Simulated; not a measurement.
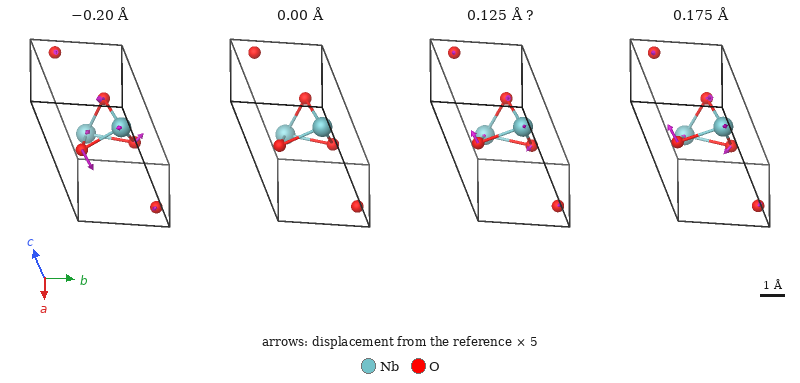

A scan of a crystal of Nb2O5 (C2): a normal mode at the zone centre is frozen in with the cell fixed, the amplitude being the largest displacement of an atom. The picture is a ball-and-stick view of the cell of the calculation, seen from a free direction. Purple arrows: displacements from the reference.

All numbers below come from DFT PBEsol, scalar-relativistic, plane waves, PAW. Set-up: plane-wave cutoff 420 eV; k-point mesh 8 × 8 × 6; occupations gaussian; smearing width 0.05 eV; no spin polarisation. Energies (free energies at the smearing named) are counted from the relaxed crystal.

| largest displacement (Å) | energy change (meV/cell) |
| --- | --- |
| −0.200 | 37.2 |
| −0.100 | 7.6 |
| 0.000 | 0.0 |
| 0.025 | 0.4 |
| 0.050 | 1.8 |
| 0.075 | 4.2 |
| 0.125 | ? |
| 0.150 | 18.7 |
| 0.175 | 26.9 |

Q: Estimate the missing energy from the other rows, and compare with the calculation.

A: A straight line between the two neighbours gives 13.9 meV/cell. A cubic through the four nearest rows (0.050, 0.075, 0.150, 0.175) gives, with Lagrange weights, (−0.2000)(1.8) + (0.5000)(4.2) + (1.0000)(18.7) + (−0.3000)(26.9) = 12.4 meV/cell. The calculation gives 12.4 meV/cell, so the cubic is right to the digits shown and the straight line 1.5 meV/cell too high, as the curve bends upwards here.

The whole profile:

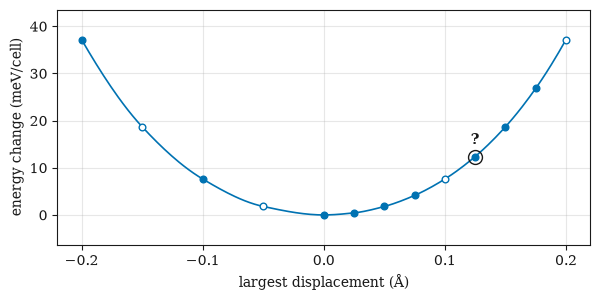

Wall time of the runs, where recorded: PBEsol single point (9 runs, 7 atoms), 21 to 36 s each; PBEsol phonon run, 8.1 min. They ran on 2 threads of Arm Neoverse V2 or Intel Xeon Platinum 8259CL (Skylake/Cascade Lake). Launch command: `dft run input.yaml --threads 2 --pin off --max-ram 5120MiB --backend cpu --events-out ev --progress --plain --runs-dir out`. This isn't a like-for-like benchmark. The hosts were shared, so the times are rough. The program was a development build.
